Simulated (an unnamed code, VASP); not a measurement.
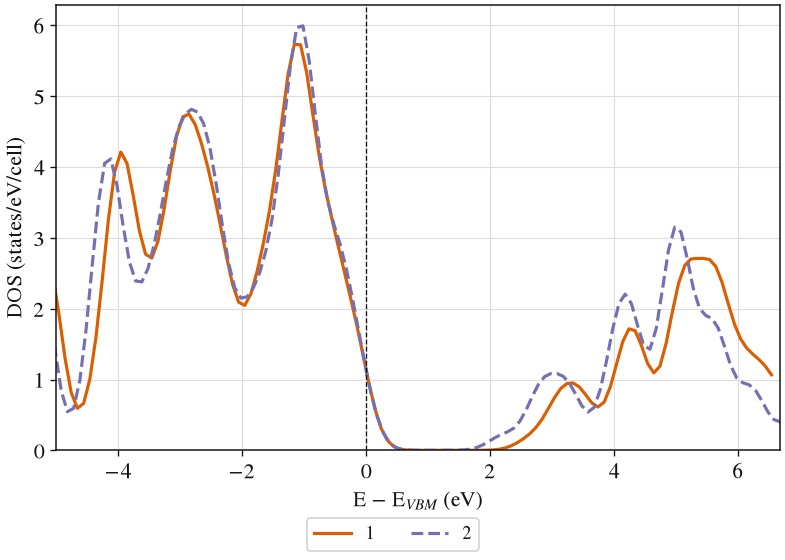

Total densities of states of cubic perovskite-type KTaO$_{3}$, space group Pm-3m, 5 atoms in the cell (cubic a = 3.988 Å), by two methods on the same cell. The DOS curves are built from the levels of the k mesh with Gaussians 0.55 eV wide, which also blur the band edges; ripples of that width can come from the mesh. Each is counted from its own valence-band top.

**Which curve is which? The methods: r2SCAN (VASP), PBEsol (unnamed code).**

1 is r2SCAN (VASP); 2 is PBEsol (unnamed code). r2SCAN (VASP) gives a gap of 2.60 eV and PBEsol (unnamed code) gives a gap of 2.14 eV.

Settings. r2SCAN (VASP): VASP PAW PBE potentials, release 64 (Ta_pv, K_sv, O), no spin polarisation, no spin-orbit coupling, 8×8×8 k mesh, 520 eV cutoff, Gaussian smearing of 0.02 eV (VASP). PBEsol (unnamed code): PseudoDojo stringent (PBEsol files), no spin polarisation, no spin-orbit coupling, 7×7×7 k mesh, 1796 eV cutoff, Fermi-Dirac smearing of 0.05 eV (unnamed code).

Gaps are the smallest over all k points computed. The two runs differ in program as well. Spin-orbit coupling is left out, which matters for Ta. LDA, GGA and most meta-GGA functionals understate gaps. PBEsol (unnamed code): the k mesh misses the band edges, so the gap on the mesh is wider than the one along the path. r2SCAN (VASP): the PAW data sets were made with another functional.

How long it took:

|  | VASP | unnamed code |
| --- | --- | --- |
| wall time | not given | 50 s |
| run on | 2 cores (one MPI rank each) | 2 threads |
| processor | AMD EPYC 9R45 (Zen 5) | Arm Neoverse V1 |
| launch command | `mpirun -np 2 vasp_std > vasp.out` | `dft run input.yaml --threads 2 --pin off --max-ram 5120MiB --backend cpu --events-out ev --progress --plain --runs-dir out` |

Each run was timed once on a host shared with other jobs, which can slow it. A time includes anything else that the run computed. The unnamed code was a development build.
